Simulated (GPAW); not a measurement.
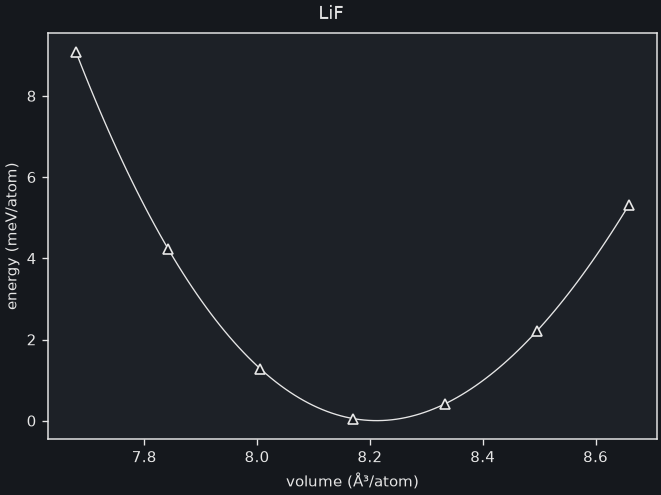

The figure shows the energy against volume for LiF, space group Fm-3m (No. 225).

The given structure:
```
F Li
1.0
     0.00000    2.01400    2.01400
     2.01400    0.00000    2.01400
     2.01400    2.01400    0.00000
F Li
1 1
Direct
  0.50000 0.50000 0.50000
  0.00000 0.00000 0.00000
```

How it was computed, with GPAW 26.7.0: PAW DFT in plane waves, on a grid or in atomic orbitals, no spin polarisation; energies at scaled volumes of the given cell, shape and fractions fixed, counted from the fit's minimum, third-order Birch-Murnaghan fit. Level: r2SCAN.

- k mesh: 11×11×11
- occupations: Fermi–Dirac
- smearing width: 0.05 eV
- potentials: GPAW PAW data sets (gpaw data 1.2.1)
- wave cutoff: 800 eV
- program settings: basis pw

This calculation gives: equilibrium volume 8.21 Å³/atom and bulk modulus 75.9 GPa.

Now the level changes from r2SCAN to LDA. What happens?

The equilibrium volume falls from 8.21 to 7.78 Å³/atom (−5.2 %) and the bulk modulus rises from 75.9 to 85.7 GPa (+13 %).

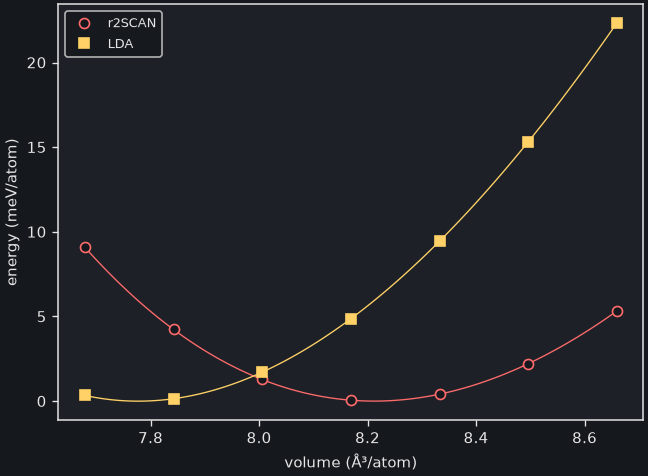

The two results together.

For both, limits of the calculation: the fit and the printed pressures don't fully agree, or the minimum lies near the end of the range.

V0 and the bulk modulus come from third-order Birch–Murnaghan fits.

Wall times with 2 atoms in the input: LDA equation of state, 60 s on one thread of Intel Xeon Platinum 8259CL (Skylake/Cascade Lake); r2SCAN equation of state, 6.6 min on one thread of AMD EPYC 7571. Each time covers all that its run computed. The hosts were shared, so the times are rough.
